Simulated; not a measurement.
## Run report: BaSn, geometry relaxation

System: BaSn (Cmcm, 4 atoms in the cell).
Method: DFT r2SCAN, scalar-relativistic, plane waves, PAW, no spin polarisation.

The structure derives from an entry of the Crystallography Open Database.

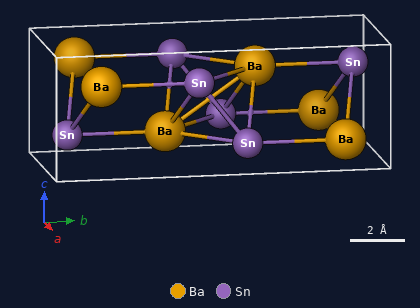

**Figure 1.** The starting structure (ball-and-stick view of the cell 2 times as large as that of the calculation, set on its symmetry axes, seen slightly off an axis). Near neighbours in the crystal (not all of them lie inside the picture): Ba has 2 Ba at 4.13 Å and 7 Sn at 3.66 to 3.75 Å; Sn has 7 Ba at 3.66 to 3.75 Å and 2 Sn at 2.99 Å.

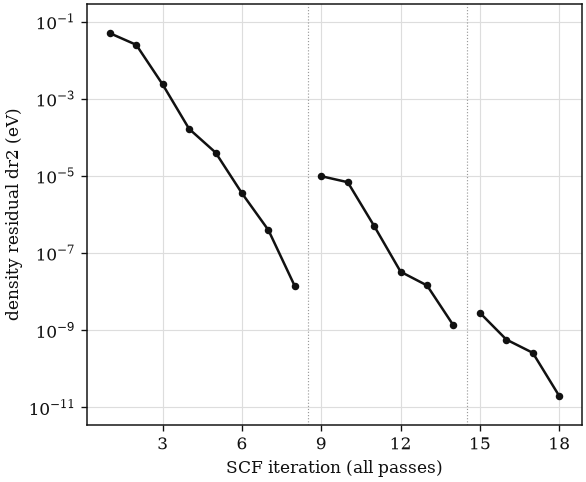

**Figure 2.** Convergence of the self-consistent field: density residual dr2 against the SCF iteration. The dotted lines part the SCF passes of the relaxation: geometry steps, rejected trials and re-solves on a re-selected basis. The passes take 8, 6 and 4 iterations.

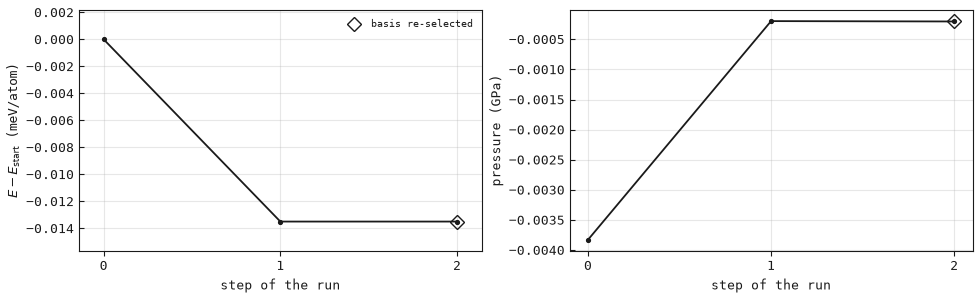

**Figure 3.** Progress of the relaxation, step by step (the first geometry is step 0 here and step 1 in the log). No atom moves by more than 0.005 Å relative to the cell. The space group stays Cmcm (No. 63). The energy falls by next to nothing (0.0 meV per atom) in 1 geometry step. The largest force component goes from 0.008 to 0.0038 eV/Å. The pressure goes from 0.00 to 0.00 GPa. A last SCF at the same geometry on a re-selected plane-wave basis shifts the energy by next to nothing (0.0 meV per atom).

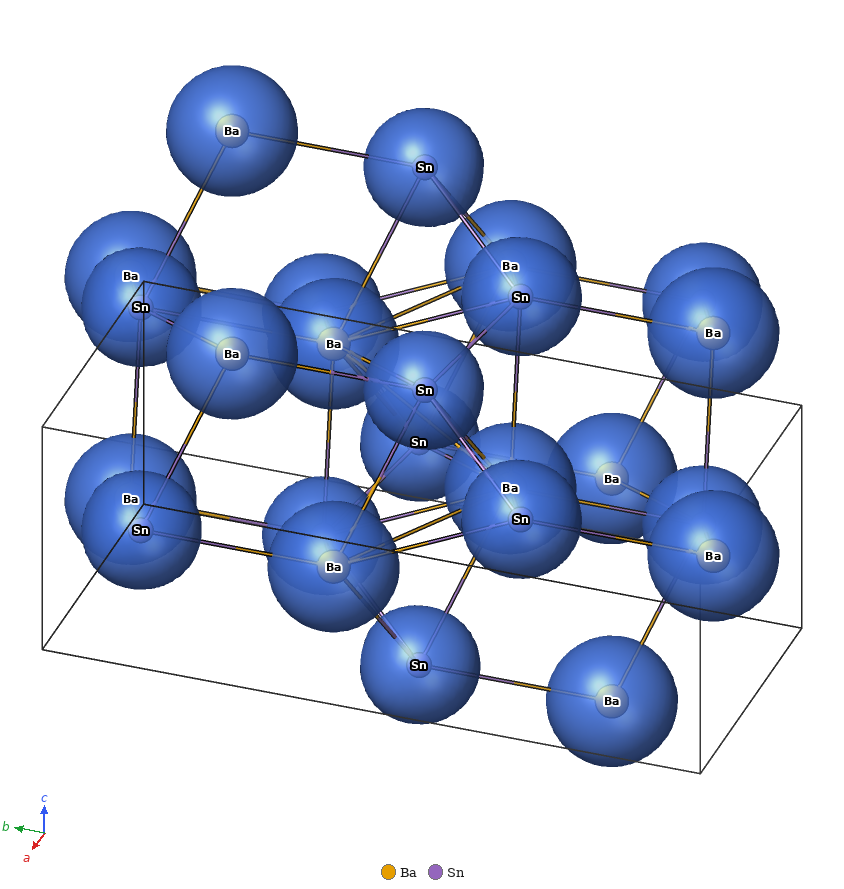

**Figure 4.** Isosurface of the valence charge density (pseudo) at 0.4 e/Å³ (blue), seen at an oblique angle. Sticks mark near contacts. The outline is the cell set on symmetry axes. At this value the density breaks into separate islands; it holds about 70 % of the electrons treated as valence (semicore included). It is pinched off along the Sn–Sn (2.99 Å), Ba–Sn (3.66 Å), Ba–Ba (4.13 Å) and Ba–Sn (3.70 Å) contacts. On the grid the lowest density along these lines, outside the cores, is 0.27 e/Å³ (Sn–Sn, 2.99 Å), 0.1 e/Å³ (Ba–Sn, 3.66 Å), 0.03 e/Å³ (Ba–Ba, 4.13 Å) and 0.09 e/Å³ (Ba–Sn, 3.70 Å). In a PAW calculation such maps are meaningful between the atoms, not at the nuclei.

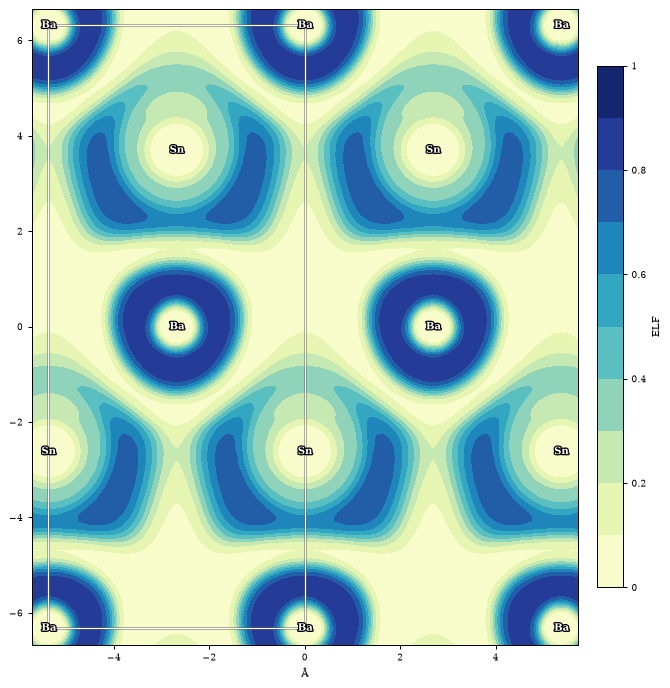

**Figure 5.** ELF on the (001) plane of the conventional cell. The plane passes through Ba and Sn nuclei. The strong features right at Ba lie inside the PAW spheres (semicore, d or f shells) and say nothing about bonding.

The input that produced these results follows, with the program's output.

### Input
```yaml
crystal:
  lattice:
    - [2.684753466, -6.3182356903, 0.0]
    - [2.684753466, 6.3182356903, 0.0]
    - [0.0, 0.0, 4.7120018014]
  atoms:
    - { symbol: Ba, position: [0.8655736315, 0.1344263685, 0.75] }
    - { symbol: Ba, position: [0.1344263685, 0.8655736315, 0.25] }
    - { symbol: Sn, position: [0.5725476549, 0.4274523451, 0.75] }
    - { symbol: Sn, position: [0.4274523451, 0.5725476549, 0.25] }
basis:
  ecutwfc: 500
kpoints:
  mp_grid: { grid: [8, 8, 10] }
hamiltonian:
  xc: r2scan
scf:
  occupations: { method: gaussian, width: 0.1 }
output:
  forces: true
  stress: true
  eigenvalues: true
  write_density: true
  write_potential: true
  elf: true
  volumetric_format: npy
relax:
  adjacent_minimum: "off"
  f_tol: 0.005
  max_steps: 80
  cell: { stress_tol: 0.05 }
```

Launched with:
```bash
dft run input.yaml --threads 1 --pin off --max-ram 2560MiB --backend cpu --events-out ev --progress --plain --runs-dir out
```

### The program's output
```
Engine: dft, aarch64-unknown-linux-gnu
Pseudopotentials: kind: paw
Pseudopotential: Ba, paw, valence charge 10, recommended cutoff 500 eV (meta_gga), Ba.paw
Pseudopotential: Sn, paw, valence charge 14, recommended cutoff 500 eV (meta_gga), Sn.paw
Functional definition: r2SCAN
  parameter k0 = 0.174
  parameter k1 = 0.065
  parameter a1 = 4.9479
  exchange = r2scan_x(k0 = k0, k1 = k1, a1 = a1)
  correlation = r2scan_c
Crystal: 4 atoms, lattice volume = 159.858 Å³
Basis set: ecut = 500 eV, 4075 PW (Γ), exchange–correlation on 216×216×144 points (64 copies of the dense FFT grid, shifted against one another)
Bands: 29, of which v1, the nominal top of the filled ones, is band 24 counted from 1 (23 counted from 0)
Symmetry: 8 space group operations
Space group: Cmcm (ITA 63), of the structure as read, at distance tolerance 5.4e-5 Å
k-points: 126 of 640
Non-local potential: Ba, projectors of the file, l = 0: 3, l = 1: 2, l = 2: 2, l = 3: 2
Non-local potential: Sn, projectors of the file, l = 0: 2, l = 1: 2, l = 2: 2, l = 3: 2
PAW form: soft (Blöchl's): semilocal exchange-correlation on the pseudo side does not see the compensation charge
PAW frozen core: Ba, regenerated for the run's functional (the file was generated under x = pbe(κ = 0.804, μ = 0.2195149727645171), c = pbe(β = 0.06672455060314922))
PAW frozen core: Sn, regenerated for the run's functional (the file was generated under x = pbe(κ = 0.804, μ = 0.2195149727645171), c = pbe(β = 0.06672455060314922))
PAW one-centre angular grid: Ba, 302 points (default); XC on 160 Gauss nodes
PAW one-centre angular grid: Sn, 590 points (default); XC on 249 of its mesh's 2787 points in the sphere
Initial density: superposition of atomic densities (neutral atoms: chi_scale 0, normalization atom), corrected by the library's trained network
Initial wavefunctions: pseudopotential atomic-orbital guess
Functional: x = r2scan, c = r2scan; τ floored in thin density (d = 2e-4 eV/Å³)
SCF iter   1: F=—  HF=-24009.485788 eV  |F-HF|=—  |Δ(HF+E_count)|=         —  Δρ=4.55e-3  dr2=5.03e-2  dr2_τ=8.66e-3  ethr=1.77e-3  ⟨swp⟩=8.9  Hψ=20032  notcnv=0
preconditioner: auto → Kerker (q_TF=auto, 2.233 Å⁻¹)  [metal: Δε(μ)=0.006 eV  Ē_g=5.279 eV  σ=0.100 eV  W_gap=0.03  n_scr=26 (ndim 8)  ℏωp=10.2 eV  f_vac=0.000  D(μ)=0.97/eV (n_scr^D=2)]
SCF iter   2: F=—  HF=-24009.593456 eV  |F-HF|=—  |Δ(HF+E_count)|=   1.08e-1  Δρ=2.67e-3  dr2=2.51e-2  dr2_τ=3.66e-4  ethr=1.05e-4  ⟨swp⟩=2.0  Hψ=6932  notcnv=0  defer=41
SCF iter   3: F=—  HF=-24009.588939 eV  |F-HF|=—  |Δ(HF+E_count)|=   4.52e-3  Δρ=6.96e-4  dr2=2.35e-3  dr2_τ=7.42e-5  ethr=5.23e-5  ⟨swp⟩=2.2  Hψ=5697  notcnv=0  defer=41
SCF iter   4: F=—  HF=-24009.588927 eV  |F-HF|=—  |Δ(HF+E_count)|=   1.17e-5  Δρ=2.58e-4  dr2=1.66e-4  dr2_τ=2.96e-6  ethr=4.89e-6  ⟨swp⟩=3.0  Hψ=7308  notcnv=0  defer=41
SCF iter   5: F=—  HF=-24009.588989 eV  |F-HF|=—  |Δ(HF+E_count)|=   6.17e-5  Δρ=9.78e-5  dr2=4.05e-5  dr2_τ=2.46e-7  ethr=3.45e-7  ⟨swp⟩=3.0  Hψ=6525  notcnv=0  defer=41
SCF iter   6: F=—  HF=-24009.589021 eV  |F-HF|=—  |Δ(HF+E_count)|=   3.22e-5  Δρ=2.65e-5  dr2=3.55e-6  dr2_τ=2.75e-8  ethr=8.44e-8  ⟨swp⟩=2.1  Hψ=4599  notcnv=0  defer=41
SCF iter   7: F=—  HF=-24009.589021 eV  |F-HF|=—  |Δ(HF+E_count)|=   1.22e-7  Δρ=8.91e-6  dr2=3.94e-7  dr2_τ=2.25e-9  ethr=7.40e-9  ⟨swp⟩=2.0  Hψ=4801  notcnv=0  defer=41
SCF iter   8: F=-24009.589021 eV  HF=-24009.589021 eV  |F-HF|=2.21e-9  |Δ(HF+E_count)|=   5.44e-8  Δρ=2.17e-6  dr2=1.38e-8  dr2_τ=1.71e-10  ethr=2.08e-10  ⟨swp⟩=14.0  Hψ=31280  notcnv=0
SCF 1 converged in 8 iterations: F = -24009.589021 eV  dr2 = 1.38e-8
  greatest PAW one-centre occupation: 0.990 electrons in one spin orbital (limit 2), on the Sn atom at site 3 (counted from 0), in its partial waves of l = 2
relax step   1: F+E_penalty+E_count = -24009.58902091 eV  Δ(F+E_penalty+E_count) = +0.000e0 eV  max|allowed force component| = 8.033e-3 eV/Å  Δτ_max = 0.0000 Å  P = -0.004 GPa  Ω = 159.858 Å³  (8 SCF iters, dr2 threshold 1.00e-7 eV, accepted)
Crystal: 4 atoms, lattice volume = 159.813 Å³
Initial density: handed on by an earlier stage of this run
Initial wavefunctions: those handed on with the density
iter 1 solved again at ethr=1.59e-8 eV; its pass at ethr=3.10e-3 eV (dr2=7.65e-6 eV) is discarded
SCF iter   1: F=—  HF=-24009.588893 eV  |F-HF|=—  |Δ(HF+E_count)|=         —  Δρ=7.73e-5  dr2=9.86e-6  dr2_τ=1.02e-4  ethr=1.59e-8  ⟨swp⟩=3.1  Hψ=22097  notcnv=0
preconditioner: auto → Kerker (q_TF=auto, 2.233 Å⁻¹)  [metal: Δε(μ)=0.011 eV  Ē_g=5.206 eV  σ=0.100 eV  W_gap=0.06  n_scr=26 (ndim 8)  ℏωp=10.2 eV  f_vac=0.001  D(μ)=1.06/eV (n_scr^D=2)]
SCF iter   2: F=—  HF=-24009.589054 eV  |F-HF|=—  |Δ(HF+E_count)|=   1.61e-4  Δρ=6.36e-5  dr2=6.89e-6  dr2_τ=7.20e-8  ethr=1.59e-8  ⟨swp⟩=3.0  Hψ=7074  notcnv=0
SCF iter   3: F=—  HF=-24009.589053 eV  |F-HF|=—  |Δ(HF+E_count)|=   2.42e-7  Δρ=1.84e-5  dr2=5.04e-7  dr2_τ=2.66e-8  ethr=1.43e-8  ⟨swp⟩=3.0  Hψ=6449  notcnv=0
SCF iter   4: F=—  HF=-24009.589075 eV  |F-HF|=—  |Δ(HF+E_count)|=   2.15e-5  Δρ=4.81e-6  dr2=3.29e-8  dr2_τ=1.24e-9  ethr=1.05e-9  ⟨swp⟩=2.1  Hψ=5957  notcnv=0
SCF iter   5: F=—  HF=-24009.589075 eV  |F-HF|=—  |Δ(HF+E_count)|=   3.94e-8  Δρ=2.56e-6  dr2=1.45e-8  dr2_τ=3.00e-10  ethr=6.85e-11  ⟨swp⟩=2.0  Hψ=5170  notcnv=0
SCF iter   6: F=-24009.589075 eV  HF=-24009.589075 eV  |F-HF|=8.00e-11  |Δ(HF+E_count)|=   6.48e-9  Δρ=7.04e-7  dr2=1.33e-9  dr2_τ=1.30e-11  ethr=8.40e-12  ⟨swp⟩=6.2  Hψ=23873  notcnv=0
SCF 2 converged in 6 iterations: F = -24009.589075 eV  dr2 = 1.33e-9
relax step   2: F+E_penalty+E_count = -24009.58907500 eV  Δ(F+E_penalty+E_count) = -5.410e-5 eV  max|allowed force component| = 3.841e-3 eV/Å  Δτ_max = 0.0020 Å  P = -0.000 GPa  Ω = 159.813 Å³  energy of the carried Pulay correction = +5.953e-7 eV  (6 SCF iters, dr2 threshold 4.03e-9 eV, accepted)
Initial wavefunctions: pseudopotential atomic-orbital guess (no wavefunctions were taken with the density)
iter 1 solved again at ethr=2.80e-7 eV; its pass at ethr=3.10e-3 eV (dr2=1.34e-4 eV) is discarded
SCF iter   1: F=—  HF=-24009.589054 eV  |F-HF|=—  |Δ(HF+E_count)|=         —  Δρ=1.03e-6  dr2=2.83e-9  dr2_τ=6.78e-11  ethr=2.80e-7  ⟨swp⟩=3.2  Hψ=30913  notcnv=0
eigensolver tolerance schedule: the retry pair's looser diagonalisation over-reported the residual by 47386.10 of it (diagonalisation noise at an unbounded share of the residual, at the tolerance the schedule requests for it); recorded, not acted on — ethr = c·dr2/N_el stays at c = 1.0e-1
preconditioner: auto → Kerker (q_TF=auto, 2.233 Å⁻¹)  [metal: Δε(μ)=0.010 eV  Ē_g=5.206 eV  σ=0.100 eV  W_gap=0.05  n_scr=26 (ndim 8)  ℏωp=10.2 eV  f_vac=0.001  D(μ)=1.06/eV (n_scr^D=2)]
SCF iter   2: F=—  HF=-24009.589075 eV  |F-HF|=—  |Δ(HF+E_count)|=   2.10e-5  Δρ=4.78e-7  dr2=5.74e-10  dr2_τ=4.16e-11  ethr=5.90e-12  ⟨swp⟩=4.1  Hψ=10092  notcnv=0
SCF iter   3: F=—  HF=-24009.589075 eV  |F-HF|=—  |Δ(HF+E_count)|=  2.87e-10  Δρ=2.78e-7  dr2=2.60e-10  dr2_τ=3.10e-12  ethr=1.20e-12  ⟨swp⟩=1.4  Hψ=3879  notcnv=0
SCF iter   4: F=-24009.589075 eV  HF=-24009.589075 eV  |F-HF|=1.09e-11  |Δ(HF+E_count)|=  6.91e-11  Δρ=6.08e-8  dr2=1.98e-11  dr2_τ=7.89e-13  ethr=1.00e-12  ⟨swp⟩=7.8  Hψ=23954  notcnv=0
SCF 3 converged in 4 iterations: F = -24009.589075 eV  dr2 = 1.98e-11
relax step   3: F+E_penalty+E_count = -24009.58907473 eV  Δ(F+E_penalty+E_count) = +2.693e-7 eV  max|allowed force component| = 3.824e-3 eV/Å  Δτ_max = 0.0000 Å  P = -0.000 GPa  Ω = 159.813 Å³  stress off target by 1.60e-2 GPa  SCF on the basis re-selected at this cell (its energy is not comparable with the rows above)  (4 SCF iters)
basis re-selected at this cell: Δ(F+E_penalty+E_count) = +2.693e-7 eV, ΔP = -0.000 GPa vs the last step (what re-selecting the basis moved, of the pressure what is left beyond the Pulay correction that the steps carried, after the strain that the cell walked since its last selection, with what the two solves' SCF thresholds leave and, on support functions, any second-order correction that the steps lacked; it is no measure of the basis error at this ecutwfc). This SCF's stress stands 1.60e-2 GPa from its target on what of the cell is left free (relax.cell.stress_tol is 5.00e-2 GPa) and its largest allowed force component is 3.82e-3 eV/Å (relax.f_tol is 5.00e-3 eV/Å): within both
SCF converged after 4 iterations
Free energy (F): -24009.589075 eV
Harris-Foulkes:  -24009.589075 eV  (|F-HF|=1.09e-11)
Internal energy: -24009.583789 eV  (E = F + TS)
E sigma→0 (E₀):  -24009.586432 eV
Entropy (-TS):   -0.005286 eV (-1.321 meV/atom)
Fermi energy:    8.469682 eV
--- Per-component energies (eV) ---
  E_band       = -362.051085
  E_kinetic    = 711.057630
  E_local      = -3160.894816  (includes V_loc(G=0)·N_el)
  E_nonlocal   = 46.063897
  E_hartree    = 1660.116208
  E_xc         = -1062.708101
  E_vxc        = -503.037177  (∫ρ·V_xc dr)
  E_paw        = -18824.468610  (= ΣΔE_a)
  E_vpaw       = -803.099625  (= ΣTr[D̂ρ^β])
  E_aug_tail   = -0.000002  (compensation charges beyond the density's cutoff)
  E_vtau       = 27.626486  (kinetic-family band-sum trace: ∫τ·v_τ [+ j·A + Jᵃ·Aᵃ] dr)
  E_ewald      = -3380.361467
  E_core_change = 1.611472  (= ΣΔE_core)
  E_smearing   = -0.005286  (= −TS)
  E_closure    = -0.000000  (closes the sum)
  Σ components = -24009.589075   (vs F -24009.589075, Δ=0.00e0)
--- Forces (eV/Å), atoms counted from 1 ---
  atom   1  Ba    -0.00000000     0.00153996     0.00000000
  atom   2  Ba     0.00000000    -0.00153996     0.00000000
  atom   3  Sn     0.00000000     0.00382386     0.00000000
  atom   4  Sn    -0.00000000    -0.00382386     0.00000000
  max |Σ_I F_I| component: 1.39e-17 eV/Å
--- Stress (GPa, compression-positive) ---
        0.016002      -0.000000       0.000000
       -0.000000      -0.011948       0.000000
        0.000000       0.000000      -0.004667
  P = ⅓ Tr σ = -0.0002 GPa (-0.002 kbar)
--- Band table (eV; the first three rows and the last of 126) ---
  k-point 0: bands = ["-21.0922", "-21.0351", "-13.4950", "-13.3968", "-13.3198", "-13.3160", "-13.2540", "-13.2290", "-13.2170", "-13.2033", "-13.1819", "-13.1578", "-6.1773", "-5.9073", "-5.8958", "-5.8923", "-5.7316", "-5.7003", "-0.6693", "2.7289", "6.7351", "6.7562", "7.0900", "8.1569", "9.0343", "9.6675", "10.3520", "10.3980", "11.0753"]
  k-point 1: bands = ["-21.0900", "-21.0358", "-13.4932", "-13.3899", "-13.3259", "-13.3159", "-13.2583", "-13.2311", "-13.2141", "-13.2025", "-13.1812", "-13.1584", "-6.1663", "-5.9111", "-5.9034", "-5.8890", "-5.7396", "-5.7243", "-0.5893", "2.7068", "6.5575", "6.7198", "6.8168", "8.6473", "8.7507", "9.6209", "10.1768", "10.4346", "10.7563"]
  k-point 2: bands = ["-21.0840", "-21.0378", "-13.4867", "-13.3711", "-13.3433", "-13.3152", "-13.2683", "-13.2374", "-13.2084", "-13.2005", "-13.1795", "-13.1603", "-6.1353", "-5.9495", "-5.8933", "-5.8806", "-5.7861", "-5.7638", "-0.3551", "2.5839", "5.9034", "6.6892", "6.9556", "8.1942", "9.0831", "9.2349", "9.9551", "10.2244", "11.5153"]
  k-point 125: bands = ["-21.0554", "-21.0554", "-13.4275", "-13.4275", "-13.3009", "-13.3009", "-13.2894", "-13.2894", "-13.1972", "-13.1972", "-13.1709", "-13.1709", "-6.1939", "-6.1939", "-5.8655", "-5.8655", "-5.7409", "-5.7409", "1.2394", "1.2394", "5.6232", "5.6232", "7.2239", "7.2239", "9.2454", "9.2454", "10.5158", "10.5158", "10.5347"]
--- Relaxed structure (2 steps of the walk, 2 accepted, 1 SCFs on fresh bases) ---
  F+E_penalty+E_count = -24009.58907473 eV   max|allowed force component| = 3.824e-3 eV/Å   (the final SCF, on the basis selected at the relaxed cell)
  cell:  # Å, volume = 159.8130 Å³
    - [2.68692351027081, -6.31772911577515, 0.0]
    - [2.68692351027081, 6.31772911577515, 0.0]
    - [0.0, 0.0, 4.707235414124388]
  atoms:
    - { symbol: Ba, position: [0.8656495218654594, 0.13435047813454043, 0.75] }
    - { symbol: Ba, position: [0.13435047813454043, 0.8656495218654594, 0.24999999999999997] }
    - { symbol: Sn, position: [0.572706836251473, 0.42729316374852694, 0.75] }
    - { symbol: Sn, position: [0.42729316374852694, 0.572706836251473, 0.24999999999999997] }
```

### Trajectory as extended XYZ (Å, eV, eV/Å), 3 frames, from step=1 to step=3
```
4
Lattice="2.6848 -6.3182 0.0000 2.6848 6.3182 0.0000 0.0000 0.0000 4.7120" Properties=species:S:1:pos:R:3:forces:R:3 step=1 energy=-24009.58902 pressure_GPa=-0.00
Ba    2.6848   -4.6196    3.5340    0.0000  -0.0010   0.0000
Ba    2.6848    4.6196    1.1780    0.0000   0.0010   0.0000
Sn    2.6848   -0.9167    3.5340    0.0000  -0.0080   0.0000
Sn    2.6848    0.9167    1.1780    0.0000   0.0080   0.0000
4
Lattice="2.6869 -6.3177 0.0000 2.6869 6.3177 0.0000 0.0000 0.0000 4.7072" Properties=species:S:1:pos:R:3:forces:R:3 step=2 energy=-24009.58907 pressure_GPa=-0.00
Ba    2.6869   -4.6201    3.5304    0.0000   0.0016   0.0000
Ba    2.6869    4.6201    1.1768    0.0000  -0.0016   0.0000
Sn    2.6869   -0.9187    3.5304    0.0000   0.0038   0.0000
Sn    2.6869    0.9187    1.1768    0.0000  -0.0038   0.0000
4
Lattice="2.6869 -6.3177 0.0000 2.6869 6.3177 0.0000 0.0000 0.0000 4.7072" Properties=species:S:1:pos:R:3:forces:R:3 step=3 energy=-24009.58907 pressure_GPa=-0.00
Ba    2.6869   -4.6201    3.5304    0.0000   0.0015   0.0000
Ba    2.6869    4.6201    1.1768    0.0000  -0.0015   0.0000
Sn    2.6869   -0.9187    3.5304    0.0000   0.0038   0.0000
Sn    2.6869    0.9187    1.1768    0.0000  -0.0038   0.0000
```

### Summary

```json
{"quantity": "outcome", "value": "converged"}
{"quantity": "space group (tolerance 0.01 Å)", "value": "Cmcm (63)"}
{"quantity": "electrons treated", "value": "48"}
{"quantity": "free energy", "value": "−24009.5891 eV"}
{"quantity": "Fermi energy", "value": "8.470 eV"}
{"quantity": "gap on the k-point mesh", "value": "none (metallic)"}
{"quantity": "pressure", "value": "0.00 GPa"}
{"quantity": "final volume", "value": "159.81 Å³"}
{"quantity": "largest force (length of the vector) at the end", "value": "0.004 eV/Å"}
{"quantity": "final cell", "value": "a = 6.865 Å, b = 6.865 Å, c = 4.707 Å, α = 90.00°, β = 90.00°, γ = 133.92°"}
{"quantity": "hardware", "value": "1 thread of Arm Neoverse V1, 24 GiB of memory available, shared host"}
{"quantity": "wall time", "value": "4.2 min"}
{"quantity": "peak memory", "value": "1.2 GiB"}
```
